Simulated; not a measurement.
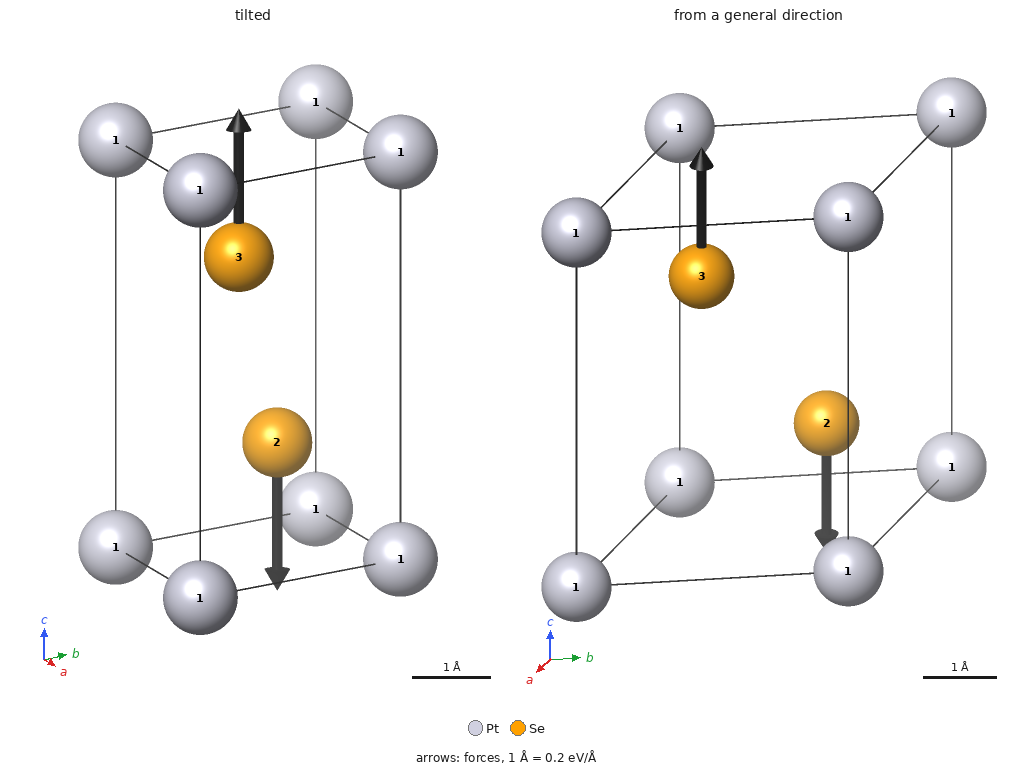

The figure gives a spheres-only picture of the atoms, viewed slightly off an axis and from a general direction. The frame is the simulation cell; atoms at its boundary are shown with their periodic copies. The arrows are the computed forces on the atoms.

System: PtSe₂. Setup: DFT, HSE06, plane waves, PAW; E_cut = 420 eV, a 6×6×4 k-point mesh, Fermi-Dirac smearing of 0.02 eV, no spin polarisation.

> Has this structure been optimised to equilibrium?

No. The atoms still feel forces of up to about 0.31 eV/Å, far above a usual threshold of 0.01 to 0.03 eV/Å.

> Where is the maximum force, and how large is it?

Se2 and Se3, about 0.31 eV/Å.

The model was built from a structure as deposited in the Crystallography Open Database. The cell was then strained or its atoms displaced on purpose. A calculation with the program used it as input.

The HSE06 single point behind this (3 atoms in its input) needed 71 s of wall time on 4 threads of Arm Neoverse V1, with a peak memory of 1.9 GiB. The host was shared with other jobs. The program was a development build.
